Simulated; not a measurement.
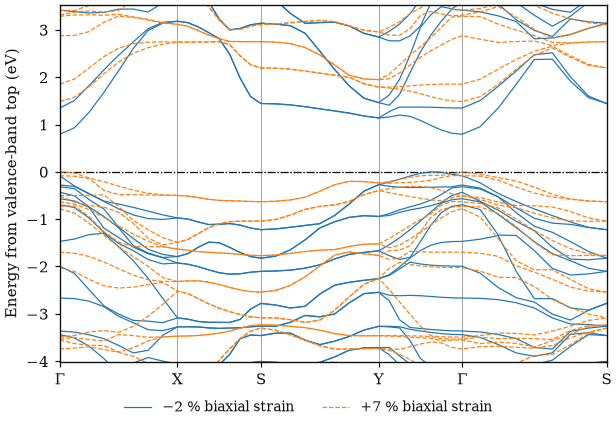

Band structures of ZrS$_{3}$ (slab), 8 atoms in the cell, in two conditions, on a common k axis. Each is counted from its own valence-band top. Method: DFT PBE+D3(BJ), scalar-relativistic, plane waves, PAW, no spin polarisation.

What does the change do to the gap?

Answer. With −2 % biaxial strain the gap along the path is 0.79 eV, indirect; with +7 % biaxial strain the gap along the path is 1.49 eV, direct. The change is 0.69 eV from the first to the second.

The top valence band spans 1.2 eV in the first set and 0.6 eV in the second.

Run times: of two timed runs behind this (PBE+D3(BJ) relaxation), the shorter needed 59 s of wall time and the longer 86 s, on 2 threads of Intel Xeon 6975P-C (Granite Rapids). Shared hosts; development build.
